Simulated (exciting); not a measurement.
# Bi (C2/m) in exciting: further runs

One crystal, Bi, is run at these levels: LDA, PBEsol+TS, LDA-HL+TS; tasks: density of states.

All numbers are computed with exciting sodium; they aren't measurements. Logs are shortened: lines on timing, memory, paths and dates and some standing lists are left out, and cuts for length are marked.

**1. The crystal as given**

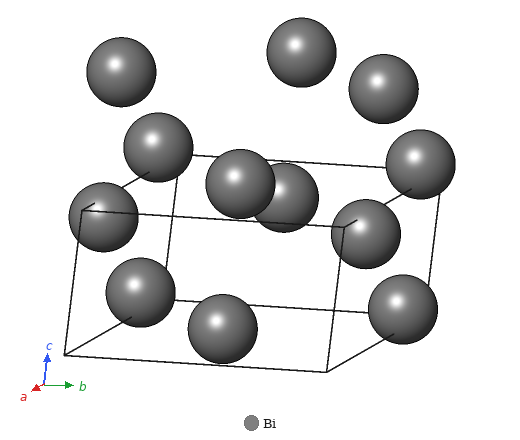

The structure, seen slightly off an axis (bismuth grey).

This isn't the form of Bi at room conditions, which is rhombohedral.

**2. Density of states, LDA**

run_exciting.py reads:

```python
import subprocess
import xml.etree.ElementTree as ET
from ase.io import read
from ase.units import Bohr

atoms = read("Bi.xyz")
rmt = {'Bi': 2.3}  # bohr
tasks = """
<groundstate do="fromscratch" ngridk="5 5 8" rgkmax="8" gmaxvr="14" lmaxapw="10" lmaxmat="10" lmaxvr="8" xctype="LDA_PW" stype="Gaussian" swidth="0.00183747" nempty="10" ValenceRelativity="iora*" epsengy="1e-05" epspot="1e-05" maxscl="60" outputlevel="normal"/>
<properties>
  <dos nwdos="400" winddos="-0.3 0.3" inttype="tetra" ngrdos="100" nsmdos="2" lmirep="true"/>
  <chargedensityplot>
    <plot3d>
      <box grid="24 24 17">
        <origin coord="0 0 0"/>
        <point coord="1 0 0"/>
        <point coord="0 1 0"/>
        <point coord="0 0 1"/>
      </box>
    </plot3d>
  </chargedensityplot>
  <elfplot>
    <plot3d>
      <box grid="24 24 17">
        <origin coord="0 0 0"/>
        <point coord="1 0 0"/>
        <point coord="0 1 0"/>
        <point coord="0 0 1"/>
      </box>
    </plot3d>
  </elfplot>
  <exccplot>
    <plot3d>
      <box grid="24 24 17">
        <origin coord="0 0 0"/>
        <point coord="1 0 0"/>
        <point coord="0 1 0"/>
        <point coord="0 0 1"/>
      </box>
    </plot3d>
  </exccplot>
</properties>
"""

root = ET.Element("input")
ET.SubElement(root, "title").text = "Bi"
structure = ET.SubElement(root, "structure", speciespath="./", tshift="false")
crystal = ET.SubElement(structure, "crystal", scale="1.0")
for vector in atoms.cell / Bohr:
    ET.SubElement(crystal, "basevect").text = " ".join(f"{x:.12f}" for x in vector)
symbols = atoms.get_chemical_symbols()
for element in dict.fromkeys(symbols):
    species = ET.SubElement(structure, "species", speciesfile=element + ".xml", rmt=str(rmt[element]))
    for symbol, position in zip(symbols, atoms.get_scaled_positions(wrap=False)):
        if symbol == element:
            ET.SubElement(species, "atom", coord=" ".join(f"{x:.12f}" for x in position))
root.extend(ET.fromstring("<tasks>" + tasks + "</tasks>"))
ET.indent(root)
ET.ElementTree(root).write("input.xml")
subprocess.run(["exciting_smp"], check=True)
```

Bi.xyz reads:

```xyz
2
Lattice="3.4885980000 -3.1325780000 0.0000000000 3.4885980000 3.1325780000 0.0000000000 -1.2602350000 0.0000000000 3.1135500000" Properties=species:S:1:pos:R:3 pbc="T T T"
Bi     4.1737513922      0.0000000000      2.6695017261
Bi     1.5432096078      0.0000000000      0.4440482739
```

Potentials or basis: all-electron LAPW+lo, shipped species files, valence relativity iora*.

Launch:

```bash
$ OMP_NUM_THREADS=1 python run_exciting.py
```

What it wrote:

```text
================================================================================
EXCITING SODIUM started
[... 10 lines left out ...]

 Lattice vectors (cartesian) :
      6.5924947831     -5.9197144878      0.0000000000
      6.5924947831      5.9197144878      0.0000000000
     -2.3814990042      0.0000000000      5.8837567791

 Reciprocal lattice vectors (cartesian) :
      0.4765407872     -0.5307000295      0.1928838075
      0.4765407872      0.5307000295      0.1928838075
     -0.0000000000      0.0000000000      1.0678866485

 Unit cell volume                           :     459.2352994627
 Brillouin zone volume                      :       0.5401375150

 Species :    1 (Bi)
     parameters loaded from                 :    Bi.xml
     name                                   :    bismuth
     nuclear charge                         :     -83.00000000
     electronic charge                      :      83.00000000
     atomic mass                            :  380947.92830000
     muffin-tin radius                      :       2.30000000
     # of radial points in muffin-tin       :     450

     atomic positions (lattice) :
       1 :   0.75306100  0.75306100  0.85738200
       2 :   0.24693900  0.24693900  0.14261800

 Total number of atoms per unit cell        :       2

 Spin treatment                             :    spin-unpolarised

 Number of Bravais lattice symmetries       :       4
 Number of crystal symmetries               :       4

 k-point grid                               :       5    5    8
 Total number of k-points                   :      63
 k-point set is reduced with crystal symmetries

 R^MT_min * |G+k|_max (rgkmax)              :       8.00000000
 Species with R^MT_min                      :       1 (Bi)
 Maximum |G+k| for APW functions            :       3.47826087
 Maximum |G| for potential and density      :      14.00000000

 G-vector grid sizes                        :      40    40    30
 Total number of G-vectors                  :   21287

 Maximum angular momentum used for
     APW functions                          :      10
     computing H and O matrix elements      :      10
     potential and density                  :       8
     inner part of muffin-tin               :       2

 Total nuclear charge                       :    -166.00000000
 Total electronic charge                    :     166.00000000
 Total core charge                          :     136.00000000
 Total valence charge                       :      30.00000000

 Number of empty states                     :      10
 Total number of valence states             :      26

 Maximum Hamiltonian size                   :     367
 Maximum number of plane-waves              :     339
 Total number of local-orbitals             :      28

 Exchange-correlation type                  :       3
     Perdew-Wang, Phys. Rev. B 45, 13244 (1992)

 Smearing scheme                            :    Gaussian
 Smearing width                             :       0.00183747

[... 17 lines left out ...]
+ SCF iteration number :    1                                                  +
++++++++++++++++++++++++++++++++++++++++++++++++++++++++++++++++++++++++++++++++
 Total energy                               :    -43129.84654068
 _______________________________________________________________
 Fermi energy                               :         0.24659762
 Kinetic energy                             :     50456.59747883
 Coulomb energy                             :    -92812.34147611
 Exchange energy                            :      -756.63240924
 Correlation energy                         :       -17.47013416

 DOS at Fermi energy (states/Ha/cell)       :        20.87207390

 Electron charges :
     core                                   :       136.00000000
     core leakage                           :         0.01635355
     valence                                :        30.00000000
     interstitial                           :         6.48028115
     charge in muffin-tin spheres :
[... 33 lines left out ...]
 Exchange energy                            :      -756.71728948
 Correlation energy                         :       -17.47201173

 DOS at Fermi energy (states/Ha/cell)       :        20.72728875

 Electron charges :
     core                                   :       136.00000000
     core leakage                           :         0.01618366
     valence                                :        30.00000000
     interstitial                           :         6.44637463
     charge in muffin-tin spheres :
                  atom     1    Bi          :        79.77681268
                  atom     2    Bi          :        79.77681268
     total charge in muffin-tins            :       159.55362537
     total charge                           :       166.00000000
[... 240 lines left out ...]
 DOS at Fermi energy (states/Ha/cell)       :        20.92046797

 Electron charges :
     core                                   :       136.00000000
     core leakage                           :         0.01613414
     valence                                :        30.00000000
     interstitial                           :         6.43047903
     charge in muffin-tin spheres :
                  atom     1    Bi          :        79.78476048
                  atom     2    Bi          :        79.78476048
     total charge in muffin-tins            :       159.56952097
     total charge                           :       166.00000000

 RMS change in effective potential (target) :  0.142989E-08  ( 0.100000E-04)
 Absolute change in total energy   (target) :  0.370930E-05  ( 0.100000E-04)
 Charge distance                   (target) :  0.113535E-08  ( 0.100000E-04)

++++++++++++++++++++++++++++++++++++++++++++++++++++++++++++++++++++++++++++++++
+ SCF iteration number :   13                                                  +
++++++++++++++++++++++++++++++++++++++++++++++++++++++++++++++++++++++++++++++++
 Total energy                               :    -43140.08559841
 _______________________________________________________________
 Fermi energy                               :         0.22895635
 Kinetic energy                             :     50449.10820642
 Coulomb energy                             :    -92814.98711691
 Exchange energy                            :      -756.73412262
 Correlation energy                         :       -17.47256530

 DOS at Fermi energy (states/Ha/cell)       :        20.92046764

 Electron charges :
     core                                   :       136.00000000
     core leakage                           :         0.01613414
     valence                                :        30.00000000
     interstitial                           :         6.43047903
     charge in muffin-tin spheres :
                  atom     1    Bi          :        79.78476048
                  atom     2    Bi          :        79.78476048
     total charge in muffin-tins            :       159.56952097
     total charge                           :       166.00000000

 RMS change in effective potential (target) :  0.211365E-08  ( 0.100000E-04)
 Absolute change in total energy   (target) :  0.137084E-05  ( 0.100000E-04)
 Charge distance                   (target) :  0.272972E-09  ( 0.100000E-04)

++++++++++++++++++++++++++++++++++++++++++++++++++++++++++++++++++++++++++++++++
| Convergency criteria checked for the last 2 iterations                       +
| Convergence targets achieved. Performing final SCF iteration                 +
++++++++++++++++++++++++++++++++++++++++++++++++++++++++++++++++++++++++++++++++
 Total energy                               :    -43140.08560039
 _______________________________________________________________
 Fermi energy                               :         0.22895635
 Kinetic energy                             :     50449.10820537
 Coulomb energy                             :    -92814.98711781
 Exchange energy                            :      -756.73412266
 Correlation energy                         :       -17.47256530

 DOS at Fermi energy (states/Ha/cell)       :        20.92046607

 Electron charges :
     core                                   :       136.00000000
     core leakage                           :         0.01613414
     valence                                :        30.00000000
     interstitial                           :         6.43047903
     charge in muffin-tin spheres :
                  atom     1    Bi          :        79.78476049
                  atom     2    Bi          :        79.78476049
     total charge in muffin-tins            :       159.56952097
     total charge                           :       166.00000000

++++++++++++++++++++++++++++++++++++++++++++++++++++++++++++++++++++++++++++++++
[... 12 lines left out ...]
| EXCITING SODIUM stopped                                                      =
================================================================================
```

It took 2.9 min on 1 thread of Arm Neoverse V2, shared host; peak memory 0.14 GiB.

What came out:

* Band gap on the k mesh: none (metal or under the smearing width)
* All electrons inside the program's atomic spheres: Bi 79.78 (radii Bi 2.3 bohr)

States per cell in windows of 1 eV (zero at the Fermi level; states under -8 eV left out):
```
from (eV)  total  Bi1 p  Bi2 p  Bi1 d  Bi2 d  Bi1 s  Bi2 s
     -8.0   0.00   0.00   0.00   0.00   0.00   0.00   0.00
     -7.0   0.00   0.00   0.00   0.00   0.00   0.00   0.00
     -6.0   0.00   0.00   0.00   0.00   0.00   0.00   0.00
     -5.0   0.35   0.04   0.04   0.00   0.00   0.00   0.00
     -4.0   1.26   0.16   0.16   0.00   0.00   0.01   0.01
     -3.0   1.62   0.22   0.22   0.01   0.01   0.02   0.02
     -2.0   1.62   0.23   0.23   0.01   0.01   0.03   0.03
     -1.0   1.05   0.16   0.16   0.01   0.01   0.02   0.02
      0.0   1.11   0.17   0.17   0.01   0.01   0.02   0.02
      1.0   1.22   0.19   0.19   0.01   0.01   0.02   0.02
      2.0   1.86   0.31   0.31   0.02   0.02   0.01   0.01
      3.0   1.38   0.26   0.26   0.01   0.01   0.01   0.01
      4.0   0.79   0.13   0.13   0.01   0.01   0.00   0.00
      5.0   0.86   0.04   0.04   0.03   0.03   0.00   0.00
      6.0   1.20   0.05   0.05   0.04   0.04   0.01   0.01
      7.0   1.62   0.06   0.06   0.05   0.05   0.02   0.02
```

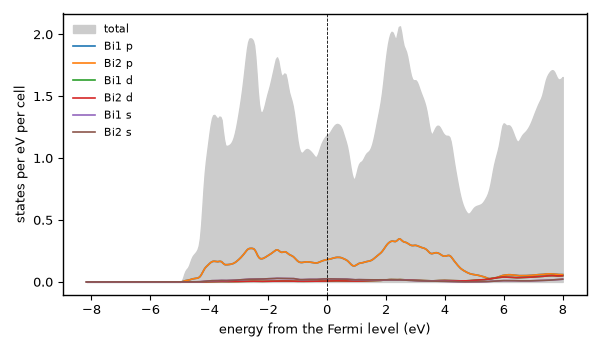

Density of states, up to where the computed bands end.

Axes a, b and c in the maps are those of the conventional cell.

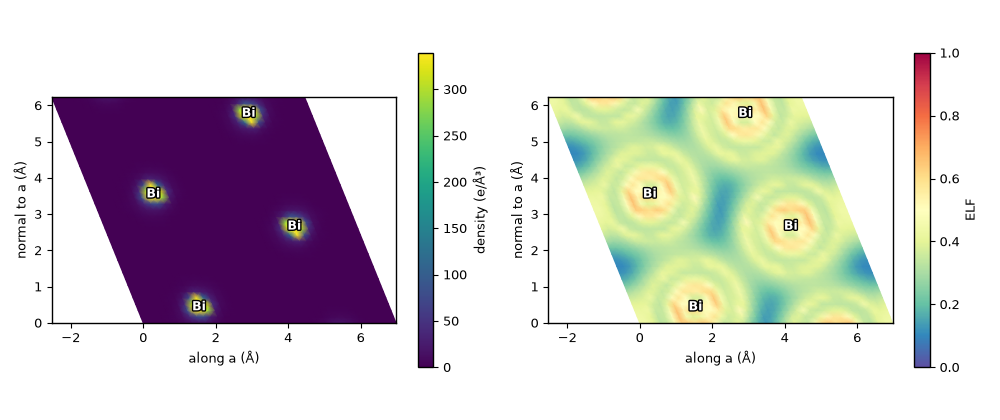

Density (left) and ELF (right) in the ac plane at y = 0.000 (fractional), which holds Bi. Only atoms in the plane are labelled; the density scale stops at 339.41 e/Å³.

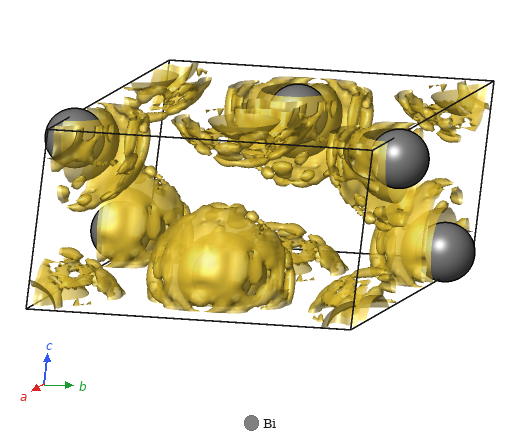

Surface of ELF = 0.40, just under the lower of the main maxima, in one cell; it is cut at the cell's faces.

Maxima of ELF: 0.52 beside Bi, off the lines to its neighbours, 1.2 Å from Bi; 0.45 on the Bi–Bi line, 1.3 Å from Bi.

Caveat: the tetrahedron DOS on this energy grid can lose part of the weight of narrow d or f bands; spin-orbit coupling is left out, which moves the levels of the heavy elements.

(Part 1 of 2 ends here.)
